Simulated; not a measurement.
## Single-point calculation, with input and output: InSe (part 2 of 2)

Continued. System: InSe (64 atoms in the cell). Method: DFT PBE, scalar-relativistic, plane waves, PAW, no spin polarisation; cutoff 420 eV, 2×1×1 k-mesh, Gaussian smearing of 0.05 eV. The structure derives from an entry of the Crystallography Open Database.

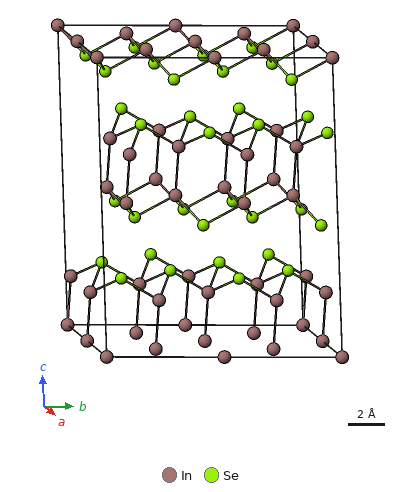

The input geometry (ball-and-stick view of the cell of the calculation, seen slightly off an axis). An atom can appear more than once, as a periodic image.

**Log, continued**
```
SCF iter   1: F=—  HF=-354173.225578 eV  |F-HF|=—  |Δ(HF+E_count)|=         —  Δρ=1.36e-3  dr2=1.13e-1  ethr=1.77e-3  ⟨swp⟩=5.5  Hψ=4204  notcnv=0  defer=45
preconditioner: auto → Resta (q_TF=auto, 2.427 Å⁻¹)  ε∞=3.3  [insulator: Δε(μ)=0.436 eV  Ē_g=13.908 eV  σ=0.050 eV  W_gap=1.00  n_scr=450 (ndim 8)  ℏωp=21.2 eV  f_vac=0.086  D(μ)=0.00/eV (n_scr^D=0)  ε∞_Penn≈3.3]
SCF iter   2: F=—  HF=-354173.206043 eV  |F-HF|=—  |Δ(HF+E_count)|=   1.95e-2  Δρ=4.95e-4  dr2=4.25e-3  ethr=1.22e-5  ⟨swp⟩=2.0  Hψ=1890  notcnv=0  defer=90
SCF iter   3: F=—  HF=-354173.208369 eV  |F-HF|=—  |Δ(HF+E_count)|=   2.33e-3  Δρ=2.56e-4  dr2=1.19e-3  ethr=4.58e-7  ⟨swp⟩=3.0  Hψ=1880  notcnv=0  defer=56
automatic band count: iteration 3 solves 538 bands in place of 557: the levels show a gap, and the empty bands left out lie too high to hold charge; the band table lists the bands solved (type scf.n_extra_bands for more)
SCF iter   4: F=—  HF=-354173.209866 eV  |F-HF|=—  |Δ(HF+E_count)|=   1.50e-3  Δρ=4.76e-5  dr2=7.16e-5  ethr=1.28e-7  ⟨swp⟩=2.0  Hψ=1816  notcnv=0  defer=56
SCF iter   5: F=—  HF=-354173.210226 eV  |F-HF|=—  |Δ(HF+E_count)|=   3.60e-4  Δρ=2.30e-5  dr2=1.49e-5  ethr=7.72e-9  ⟨swp⟩=2.0  Hψ=1880  notcnv=0  defer=56
SCF iter   6: F=—  HF=-354173.210245 eV  |F-HF|=—  |Δ(HF+E_count)|=   1.93e-5  Δρ=7.70e-6  dr2=1.56e-6  ethr=1.60e-9  ⟨swp⟩=2.0  Hψ=1781  notcnv=0  defer=56
SCF iter   7: F=—  HF=-354173.210248 eV  |F-HF|=—  |Δ(HF+E_count)|=   3.00e-6  Δρ=2.03e-6  dr2=1.07e-7  ethr=1.68e-10  ⟨swp⟩=3.0  Hψ=2006  notcnv=0  defer=56
SCF iter   8: F=-354173.210248 eV  HF=-354173.210248 eV  |F-HF|=9.90e-10  |Δ(HF+E_count)|=   1.37e-7  Δρ=7.27e-7  dr2=1.58e-8  ethr=1.08e-11  ⟨swp⟩=9.5  Hψ=4303  notcnv=0
SCF 1 converged in 8 iterations: F = -354173.210248 eV  dr2 = 1.58e-8
  greatest PAW one-centre occupation: 1.000 electrons in one spin orbital (limit 2), on the Se atom at site 63 (counted from 0), in its partial waves of l = 2
SCF converged after 8 iterations
Free energy (F): -354173.210248 eV
Harris-Foulkes:  -354173.210248 eV  (|F-HF|=9.90e-10)
Internal energy: -354173.210248 eV  (E = F + TS)
E sigma→0 (E₀):  -354173.210248 eV
Fermi energy:    7.505868 eV
--- Per-component energies (eV) ---
  E_band       = -14595.864525
  E_kinetic    = 11578.341455
  E_local      = -126689.604170  (includes V_loc(G=0)·N_el)
  E_nonlocal   = -7313.826816
  E_hartree    = 58428.369265
  E_xc         = -10224.815861
  E_vxc        = -6319.256648  (∫ρ·V_xc dr)
  E_paw        = -194124.442779  (= ΣΔE_a)
  E_vpaw       = -2708.237742  (= ΣTr[D̂ρ^β])
  E_aug_tail   = -0.018489  (compensation charges beyond the density's cutoff)
  E_ewald      = -85827.212853
  E_smearing   = -0.000000  (= −TS)
  E_closure    = 0.000000  (closes the sum)
  Σ components = -354173.210248   (vs F -354173.210248, Δ=0.00e0)
--- Forces (eV/Å), atoms counted from 1 ---
  atom   1  In    -0.00792749     0.00136452     0.35933514
  atom   2  In    -0.00792749     0.00136452     0.35933514
  atom   3  In    -0.00792749     0.00136452     0.35933514
  atom   4  In    -0.00792749     0.00136452     0.35933514
  atom   5  In    -0.00792749     0.00136452     0.35933514
  atom   6  In    -0.00792749     0.00136452     0.35933514
  atom   7  In    -0.00792749     0.00136452     0.35933514
  atom   8  In    -0.00792749     0.00136452     0.35933514
  atom   9  In    -0.00792749     0.00136452     0.35933514
  atom  10  In    -0.00792749     0.00136452     0.35933514
  atom  11  In    -0.00792749     0.00136452     0.35933514
  atom  12  In    -0.00792749     0.00136452     0.35933514
  atom  13  In    -0.00792749     0.00136452     0.35933514
  atom  14  In    -0.00792749     0.00136452     0.35933514
  atom  15  In    -0.00792749     0.00136452     0.35933514
  atom  16  In    -0.00792749     0.00136452     0.35933514
  atom  17  In    -0.00815799     0.00224688    -0.37142336
  atom  18  In    -0.00815799     0.00224688    -0.37142336
  atom  19  In    -0.00815799     0.00224688    -0.37142336
  atom  20  In    -0.00815799     0.00224688    -0.37142336
  atom  21  In    -0.00815799     0.00224688    -0.37142336
  atom  22  In    -0.00815799     0.00224688    -0.37142336
  atom  23  In    -0.00815799     0.00224688    -0.37142336
  atom  24  In    -0.00815799     0.00224688    -0.37142336
  atom  25  In    -0.00815799     0.00224688    -0.37142336
  atom  26  In    -0.00815799     0.00224688    -0.37142336
  atom  27  In    -0.00815799     0.00224688    -0.37142336
  atom  28  In    -0.00815799     0.00224688    -0.37142336
  atom  29  In    -0.00815799     0.00224688    -0.37142336
  atom  30  In    -0.00815799     0.00224688    -0.37142336
  atom  31  In    -0.00815799     0.00224688    -0.37142336
  atom  32  In    -0.00815799     0.00224688    -0.37142336
  atom  33  Se     0.00649201    -0.00012860    -0.24989324
  atom  34  Se     0.00649201    -0.00012860    -0.24989324
  atom  35  Se     0.00649201    -0.00012860    -0.24989324
  atom  36  Se     0.00649201    -0.00012860    -0.24989324
  atom  37  Se     0.00649201    -0.00012860    -0.24989324
  atom  38  Se     0.00649201    -0.00012860    -0.24989324
  atom  39  Se     0.00649201    -0.00012860    -0.24989324
  atom  40  Se     0.00649201    -0.00012860    -0.24989324
  atom  41  Se     0.00649201    -0.00012860    -0.24989324
  atom  42  Se     0.00649201    -0.00012860    -0.24989324
  atom  43  Se     0.00649201    -0.00012860    -0.24989324
  atom  44  Se     0.00649201    -0.00012860    -0.24989324
  atom  45  Se     0.00649201    -0.00012860    -0.24989324
  atom  46  Se     0.00649201    -0.00012860    -0.24989324
  atom  47  Se     0.00649201    -0.00012860    -0.24989324
  atom  48  Se     0.00649201    -0.00012860    -0.24989324
  atom  49  Se     0.00959488    -0.00348353     0.26196499
  atom  50  Se     0.00959488    -0.00348353     0.26196499
  atom  51  Se     0.00959488    -0.00348353     0.26196499
  atom  52  Se     0.00959488    -0.00348353     0.26196499
  atom  53  Se     0.00959488    -0.00348353     0.26196499
  atom  54  Se     0.00959488    -0.00348353     0.26196499
  atom  55  Se     0.00959488    -0.00348353     0.26196499
  atom  56  Se     0.00959488    -0.00348353     0.26196499
  atom  57  Se     0.00959488    -0.00348353     0.26196499
  atom  58  Se     0.00959488    -0.00348353     0.26196499
  atom  59  Se     0.00959488    -0.00348353     0.26196499
  atom  60  Se     0.00959488    -0.00348353     0.26196499
  atom  61  Se     0.00959488    -0.00348353     0.26196499
  atom  62  Se     0.00959488    -0.00348353     0.26196499
  atom  63  Se     0.00959488    -0.00348353     0.26196499
  atom  64  Se     0.00959488    -0.00348353     0.26196499
  max |Σ_I F_I| component: 2.63e-4 eV/Å
--- Band table (eV) ---
  k-point 0: bands = ["-40.1637", "-40.1637", "-40.1637", "-40.1637", "-40.1637", "-40.1637", "-40.1637", "-40.1637", "-40.1636", "-40.1636", ... 328 levels left out ..., "-4.9689", "-4.9549", "-4.9549", "-4.9179", "-4.9025", "-4.8784", "-4.8784", "-4.8508", "-4.8508", "-4.8508", "-4.8508", "-4.8310", "-4.8310", "-4.8265", "0.8615", "0.8893", "0.8893", "0.8898", "0.8898", "0.9230", "0.9924", "1.0949", "1.0949", "1.1504", "1.1504", "1.3137", "1.3137", "1.3408", "1.3669",
      "1.3669", "1.5220", "1.5809", "1.5809", "1.5813", "1.5813", "1.6337", "1.8812", "1.8812", "1.9384", "1.9384", "2.7513", "2.7513", "2.8977", "2.8977", "2.9533", "3.7502", "3.7502", "3.8144", "3.8144", "3.8206", "3.8206", "3.8285", "3.8475", "3.9050", "3.9050", "3.9055", "3.9055", "3.9183", "3.9183", "4.0648", "4.0835", "4.0835", "4.0992", "4.0992", "4.1309", "4.1309", "4.3537", "4.3537", "4.3681",
      "4.3681", "4.6351", "4.7908", "4.8458", "4.8458", "4.8463", "4.8463", "4.8643", "4.8643", "4.8646", "4.8646", "4.9045", "4.9490", "4.9490", "4.9506", "5.0507", "5.1674", "5.1674", "5.1678", "5.1678", "5.2356", "5.3070", "5.3070", "5.3265", "5.3265", "5.3497", "5.3497", "5.3671", "5.3671", "5.5799", "5.5799", "5.6193", "5.6205", "5.6205", "5.6207", "5.6207", "5.6300", "5.6300", "5.7764", "5.7831",
      "5.7884", "5.7884", "5.9160", "5.9165", "5.9841", "5.9846", "5.9881", "5.9881", "6.0765", "6.0770", "6.1510", "6.1514", "6.2925", "6.2925", "6.6691", "6.6691", "7.2866", "7.7252", "8.4747", "8.5027", "8.7722", "8.7722", "8.7725", "8.7725", "8.9481", "8.9481", "8.9482", "8.9482", "8.9821", "9.2529", "9.2642", "9.2642", "9.2661", "9.2981", "9.2981", "9.3222", "9.3222", "9.3908", "9.3913", "9.3913",
      "9.3971", "9.3971", "9.4516", "9.6663", "9.6663", "9.7781", "9.7781", "9.7827", "9.7827", "10.4019", "10.4019", "10.5867", "10.7291", "10.7291", "10.7296", "10.7296", "10.9019", "10.9274", "10.9846", "10.9846", "11.1720", "11.1720", "11.1722", "11.1722", "11.2434", "11.2434", "11.2701", "11.3421", "11.3421", "11.5510", "11.5510", "11.6034", "11.6035", "11.6237", "11.6237", "11.6855", "11.6857", "11.6905", "11.7259", "11.7259",
      "11.8655", "11.8655", "11.8657", "11.8657", "11.9032", "11.9032", "11.9409", "11.9409", "12.0205", "12.0205", "12.0954"]
  k-point 1: bands = ["-40.1636", "-40.1636", "-40.1636", "-40.1636", "-40.1636", "-40.1636", "-40.1636", "-40.1636", "-40.1636", "-40.1636", ... 328 levels left out ..., "-5.1788", "-5.1788", "-5.1023", "-5.1023", "-5.0971", "-5.0971", "-4.8211", "-4.8211", "-4.8074", "-4.8074", "-4.7443", "-4.7443", "-4.7304", "-4.7304", "1.0370", "1.0370", "1.0420", "1.0420", "1.2413", "1.2413", "1.2651", "1.2651", "1.2708", "1.2708", "1.2893", "1.2893", "1.3177", "1.3177", "1.4025",
      "1.4025", "1.7402", "1.7402", "1.7551", "1.7551", "2.2463", "2.2463", "2.3045", "2.3045", "2.3735", "2.3735", "2.4261", "2.4261", "3.0147", "3.0147", "3.0422", "3.0422", "3.4068", "3.4068", "3.4478", "3.4478", "3.5536", "3.5536", "3.5763", "3.5763", "3.7395", "3.7395", "3.7921", "3.7921", "3.9555", "3.9555", "4.1572", "4.1572", "4.1653", "4.1653", "4.2364", "4.2364", "4.2930", "4.2930", "4.4918",
      "4.4918", "4.4962", "4.4962", "4.5989", "4.5989", "4.6391", "4.6391", "4.7020", "4.7020", "4.7204", "4.7204", "4.7254", "4.7254", "4.7633", "4.7633", "4.8118", "4.8118", "4.8741", "4.8741", "5.0113", "5.0113", "5.0321", "5.0321", "5.1224", "5.1224", "5.1886", "5.1886", "5.2682", "5.2682", "5.3375", "5.3375", "5.3634", "5.3634", "5.4194", "5.4194", "5.4255", "5.4255", "5.4568", "5.4568", "5.5669",
      "5.5669", "5.5859", "5.5859", "5.6349", "5.6349", "6.2266", "6.2266", "6.2755", "6.2755", "6.2896", "6.2896", "6.3163", "6.3163", "6.3418", "6.3418", "6.8809", "6.8809", "9.0666", "9.0666", "9.1529", "9.1529", "9.3222", "9.3222", "9.3527", "9.3527", "9.3702", "9.3702", "9.4252", "9.4252", "9.4934", "9.4934", "9.4992", "9.4992", "9.5688", "9.5688", "9.6322", "9.6322", "9.6681", "9.6681", "9.7031",
      "9.7031", "9.7273", "9.7273", "9.7431", "9.7431", "10.1980", "10.1980", "10.2922", "10.2922", "10.6142", "10.6142", "10.7313", "10.7313", "10.8272", "10.8272", "11.0086", "11.0086", "11.0921", "11.0921", "11.1184", "11.1184", "11.2431", "11.2431", "11.3230", "11.3230", "11.5044", "11.5044", "11.5314", "11.5314", "11.5372", "11.5372", "11.5720", "11.5720", "11.5882", "11.5882", "11.6653", "11.6653", "11.7543", "11.7543", "11.7815",
      "11.7815", "11.7839", "11.7839", "11.8372", "11.8372", "11.8596", "11.8596", "11.8842", "11.8842", "11.9098", "11.9098"]
```

**Results in brief**

| quantity | value |
| --- | --- |
| outcome | converged |
| space group (tolerance 0.01 Å) | R3m (160) |
| electrons treated | 928 |
| free energy | −354173.2102 eV |
| Fermi energy | 7.506 eV |
| gap on the k-point mesh | 0.44 eV |
| largest force (length of the vector) | 0.372 eV/Å |
| hardware | 8 threads of Arm Neoverse V1, 24 GiB of memory available, shared host |
| wall time | 34 s (CPU time 4.4 min) |
| peak memory | 8.5 GiB |

**Remarks**

Warnings of the run: the structure was made exactly symmetric.
